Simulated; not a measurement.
# Mo: one change and its effect

System: Mo (P6/mmm, 1 atom in the cell).
Method of run A: DFT r2SCAN, scalar-relativistic, plane waves, PAW, no spin polarisation.

The structure derives from a Materials Project entry. Text and figures count atoms from 1; the logs count them from 0 in places.

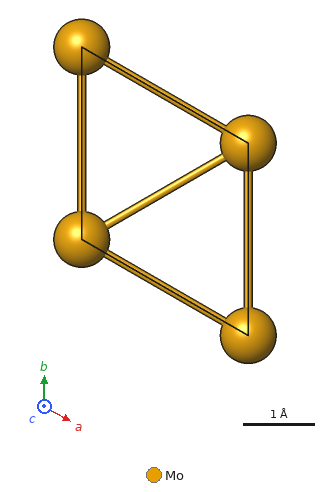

Fig. 1: The input geometry (ball-and-stick view of the cell of the calculation, along the c axis; atoms are numbered from 1 in the order of the input). Near neighbours in the crystal (not all of them lie inside the picture): Mo has 8 Mo at 2.56 to 2.74 Å.

### The input, run A
```yaml
crystal:
  lattice:
    - [2.7355103972, 0.0, 0.0]
    - [-1.3677551986, 2.3690214963, 0.0]
    - [0.0, 0.0, 2.5551807]
  atoms:
    - { symbol: Mo, position: [0.0, 0.0, 0.5] }
basis:
  ecutwfc: 500
kpoints:
  mp_grid: { grid: [21, 21, 18] }
hamiltonian:
  xc: r2scan
scf:
  occupations: { method: gaussian, width: 0.15 }
output:
  forces: true
  stress: true
  eigenvalues: true
```

Command:
```bash
dft run input.yaml --threads 1 --pin off --max-ram 1228MiB --backend cpu --events-out ev --progress --plain --runs-dir out
```

Hardware: 1 thread of an x86-64 CPU, shared host.

### Output, shortened to warnings, some set-up lines, iterations and results (run A)
```
Basis set: ecut = 500 eV, 405 PW (Γ), exchange–correlation on 80×80×80 points (64 copies of the dense FFT grid, shifted against one another)
Symmetry: 24 space group operations
k-points: 480 of 7938
Initial density: superposition of atomic densities (neutral atoms: chi_scale 0, normalization atom), corrected by the library's trained network
[...]
SCF iter   1: F=—  HF=-4966.665588 eV  |F-HF|=—  |Δ(HF+E_count)|=         —  Δρ=1.24e-2  dr2=1.46e-2  dr2_τ=1.56e-2  ethr=1.77e-3  ⟨swp⟩=5.0  Hψ=32124  notcnv=0
SCF iter   2: F=—  HF=-4966.666426 eV  |F-HF|=—  |Δ(HF+E_count)|=   8.39e-4  Δρ=6.85e-3  dr2=3.84e-3  dr2_τ=1.97e-4  ethr=1.04e-4  ⟨swp⟩=1.4  Hψ=9969  notcnv=0
SCF iter   3: F=—  HF=-4966.666410 eV  |F-HF|=—  |Δ(HF+E_count)|=   1.62e-5  Δρ=6.32e-4  dr2=2.98e-5  dr2_τ=2.69e-6  ethr=2.74e-5  ⟨swp⟩=2.8  Hψ=8542  notcnv=0
SCF iter   4: F=—  HF=-4966.666438 eV  |F-HF|=—  |Δ(HF+E_count)|=   2.73e-5  Δρ=1.54e-4  dr2=3.24e-6  dr2_τ=9.31e-7  ethr=2.13e-7  ⟨swp⟩=2.1  Hψ=8571  notcnv=0
SCF iter   5: F=—  HF=-4966.666437 eV  |F-HF|=—  |Δ(HF+E_count)|=   8.14e-7  Δρ=4.05e-5  dr2=1.22e-7  dr2_τ=2.63e-8  ethr=2.32e-8  ⟨swp⟩=2.1  Hψ=7616  notcnv=0
SCF iter   6: F=-4966.666437 eV  HF=-4966.666437 eV  |F-HF|=1.56e-8  |Δ(HF+E_count)|=   8.05e-8  Δρ=1.50e-5  dr2=1.26e-8  dr2_τ=2.35e-9  ethr=7.14e-10  ⟨swp⟩=4.9  Hψ=22831  …
SCF 1 converged in 6 iterations: F = -4966.666437 eV  dr2 = 1.26e-8
SCF converged after 6 iterations
Free energy (F): -4966.666437 eV
Harris-Foulkes:  -4966.666437 eV  (|F-HF|=1.56e-8)
Internal energy: -4966.656482 eV  (E = F + TS)
E sigma→0 (E₀):  -4966.661459 eV
Entropy (-TS):   -0.009955 eV (-9.955 meV/atom)
Fermi energy:    19.615887 eV
--- Per-component energies (eV) ---
  E_band       = -84.439647
  E_kinetic    = 440.969909
  E_local      = -858.267983  (includes V_loc(G=0)·N_el)
  E_nonlocal   = 144.176575
  E_hartree    = 286.422167
  E_xc         = -178.060460
  E_vxc        = -255.759461  (∫ρ·V_xc dr)
  E_paw        = -3217.864823  (= ΣΔE_a)
  E_vpaw       = -145.458039  (= ΣTr[D̂ρ^β])
  E_aug_tail   = 0.000003  (compensation charges beyond the density's cutoff)
  E_vtau       = 17.055909  (kinetic-family band-sum trace: ∫τ·v_τ [+ j·A + Jᵃ·Aᵃ] dr)
  E_ewald      = -1583.810666
  E_core_change = -0.221204  (= ΣΔE_core)
  E_smearing   = -0.009955  (= −TS)
  E_closure    = 0.000000  (closes the sum)
  Σ components = -4966.666437   (vs F -4966.666437, Δ=0.00e0)
--- Forces (eV/Å), atoms counted from 1 ---
  atom   1  Mo    -0.00000000     0.00000000     0.00000000
  max |Σ_I F_I| component: 1.31e-31 eV/Å
--- Stress (GPa, compression-positive) ---
        2.451318      -0.000000      -0.000000
       -0.000000       2.451318       0.000000
       -0.000000       0.000000      -3.149936
  P = ⅓ Tr σ = 0.5842 GPa (5.842 kbar)
```

For run B the input was changed thus:
```diff
-  mp_grid: { grid: [21, 21, 18] }
+  mp_grid: { grid: [24, 24, 20] }
```

What does this change do to the results?

The free energy of run B is 4.5 meV per atom higher, which measures how much it depends on this numerical setting. The pressure goes from 0.58 to 0.42 GPa. The number of SCF iterations is the same. The irreducible k-points go from 480 to 671.

### Output, shortened to warnings, some set-up lines, iterations and results (run B)
```
Basis set: ecut = 500 eV, 405 PW (Γ), exchange–correlation on 80×80×80 points (64 copies of the dense FFT grid, shifted against one another)
Symmetry: 24 space group operations
k-points: 671 of 11520
Initial density: superposition of atomic densities (neutral atoms: chi_scale 0, normalization atom), corrected by the library's trained network
[...]
SCF iter   1: F=—  HF=-4966.661268 eV  |F-HF|=—  |Δ(HF+E_count)|=         —  Δρ=1.23e-2  dr2=1.45e-2  dr2_τ=1.54e-2  ethr=1.77e-3  ⟨swp⟩=5.0  Hψ=45018  notcnv=0
SCF iter   2: F=—  HF=-4966.661940 eV  |F-HF|=—  |Δ(HF+E_count)|=   6.72e-4  Δρ=6.71e-3  dr2=3.77e-3  dr2_τ=1.87e-4  ethr=1.04e-4  ⟨swp⟩=1.4  Hψ=13817  notcnv=0
SCF iter   3: F=—  HF=-4966.661879 eV  |F-HF|=—  |Δ(HF+E_count)|=   6.05e-5  Δρ=6.11e-4  dr2=2.78e-5  dr2_τ=2.55e-6  ethr=2.70e-5  ⟨swp⟩=2.9  Hψ=11952  notcnv=0
SCF iter   4: F=—  HF=-4966.661906 eV  |F-HF|=—  |Δ(HF+E_count)|=   2.69e-5  Δρ=1.71e-4  dr2=4.07e-6  dr2_τ=1.12e-6  ethr=1.99e-7  ⟨swp⟩=2.0  Hψ=11953  notcnv=0
SCF iter   5: F=—  HF=-4966.661905 eV  |F-HF|=—  |Δ(HF+E_count)|=   1.06e-6  Δρ=4.52e-5  dr2=1.46e-7  dr2_τ=3.69e-8  ethr=2.90e-8  ⟨swp⟩=2.6  Hψ=11374  notcnv=0
SCF iter   6: F=-4966.661905 eV  HF=-4966.661905 eV  |F-HF|=1.96e-8  |Δ(HF+E_count)|=   1.09e-7  Δρ=1.73e-5  dr2=1.48e-8  dr2_τ=2.69e-9  ethr=7.14e-10  ⟨swp⟩=5.0  Hψ=32882  …
SCF 1 converged in 6 iterations: F = -4966.661905 eV  dr2 = 1.48e-8
SCF converged after 6 iterations
Free energy (F): -4966.661905 eV
Harris-Foulkes:  -4966.661905 eV  (|F-HF|=1.96e-8)
Internal energy: -4966.650615 eV  (E = F + TS)
E sigma→0 (E₀):  -4966.656260 eV
Entropy (-TS):   -0.011291 eV (-11.291 meV/atom)
Fermi energy:    19.627289 eV
--- Per-component energies (eV) ---
  E_band       = -84.402645
  E_kinetic    = 440.994633
  E_local      = -858.334888  (includes V_loc(G=0)·N_el)
  E_nonlocal   = 144.193457
  E_hartree    = 286.455333
  E_xc         = -178.055383
  E_vxc        = -255.756459  (∫ρ·V_xc dr)
  E_paw        = -3217.871900  (= ΣΔE_a)
  E_vpaw       = -145.467721  (= ΣTr[D̂ρ^β])
  E_aug_tail   = 0.000003  (compensation charges beyond the density's cutoff)
  E_vtau       = 17.058546  (kinetic-family band-sum trace: ∫τ·v_τ [+ j·A + Jᵃ·Aᵃ] dr)
  E_ewald      = -1583.810666
  E_core_change = -0.221204  (= ΣΔE_core)
  E_smearing   = -0.011291  (= −TS)
  E_closure    = -0.000000  (closes the sum)
  Σ components = -4966.661905   (vs F -4966.661905, Δ=0.00e0)
--- Forces (eV/Å), atoms counted from 1 ---
  atom   1  Mo    -0.00000000     0.00000000     0.00000000
  max |Σ_I F_I| component: 1.31e-31 eV/Å
--- Stress (GPa, compression-positive) ---
        2.553734       0.000000      -0.000000
        0.000000       2.553734       0.000000
       -0.000000       0.000000      -3.849136
  P = ⅓ Tr σ = 0.4194 GPa (4.194 kbar)
```

### The two runs side by side

| quantity | run A | run B |
| --- | --- | --- |
| outcome | converged | converged |
| free energy per atom (eV) | −4966.6664 | −4966.6619 |
| energy per atom, smearing taken to zero (eV) | −4966.6615 | −4966.6563 |
| gap on the mesh (eV) | 0.00 | 0.00 |
| pressure (GPa) | 0.58 | 0.42 |
| largest force (eV/Å) | 0.000 | 0.000 |
| SCF iterations | 6 | 6 |
| irreducible k-points | 480 | 671 |
| plane waves at Γ | 405 | 405 |
| wall time (shared host) | 11 s | 16 s |

Hardware for the timed run behind this: one thread of AMD EPYC 7R43 (Zen 3). The machine was shared with other jobs. The program was a development build.
